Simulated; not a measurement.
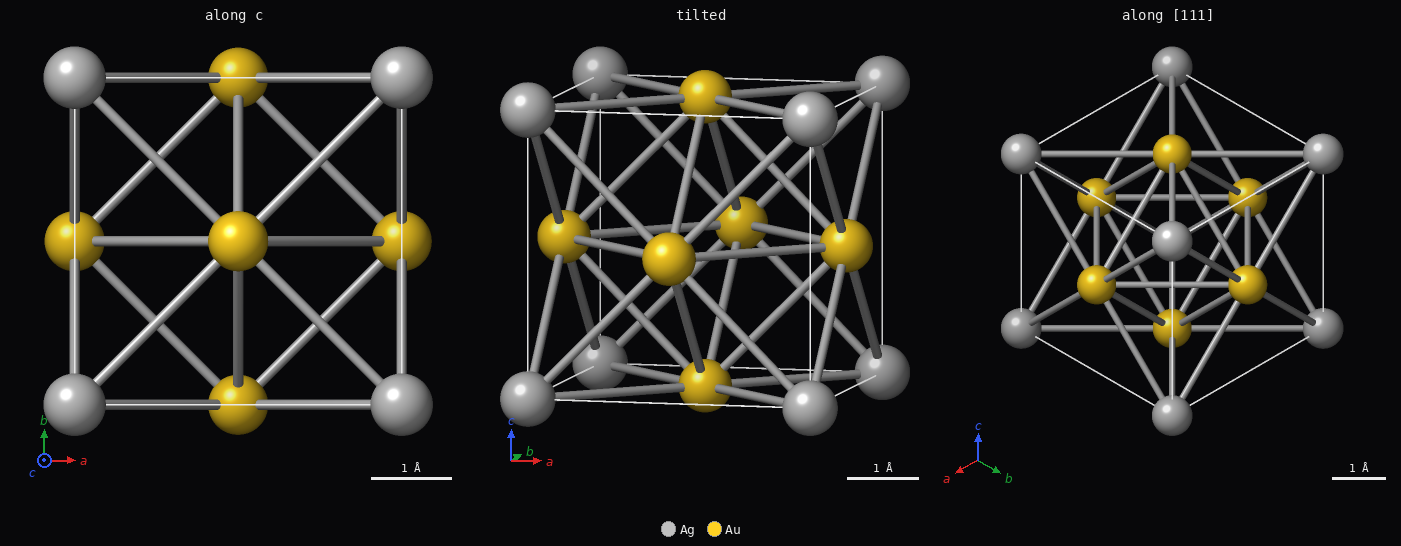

The crystal in a ball-and-stick representation, seen along the c axis, slightly off an axis and along [111]. The parallelepiped is the conventional unit cell.

Lattice: a = 4.106 Å, b = 4.106 Å, c = 4.106 Å, α = 90.00°, β = 90.00°, γ = 90.00°.

What is the chemical formula?

AgAu3. The cell holds 1 Ag, 3 Au, counting shared atoms by their share.

Which of the 230 space groups is it?

Pm-3m (No. 221), with Ag on 1a and Au on 3c.

Which textbook structure type do you recognise?

Cu₃Au (L1₂) type.

Is the bonded network molecular, chain-like, layered or three-dimensional?

The bonds build a three-dimensional framework.

Origin of the cell: a structure listed in the Materials Project. The cell was then strained or its atoms displaced on purpose. It was run through an electronic-structure code as a DFT input.

At this level of theory the cell isn't at rest (compressed, at 5 GPa), so its distances can differ from those at equilibrium, the more so the softer the solid.

Cost: the PBE single point behind this (4 atoms in its input) took 4.4 s of wall time on one thread (processor not recorded). Command: `dft run input.yaml --threads 1 --pin off --max-ram 1331MiB --backend cpu --events-out ev --progress --plain --runs-dir out`. The program was a development build.
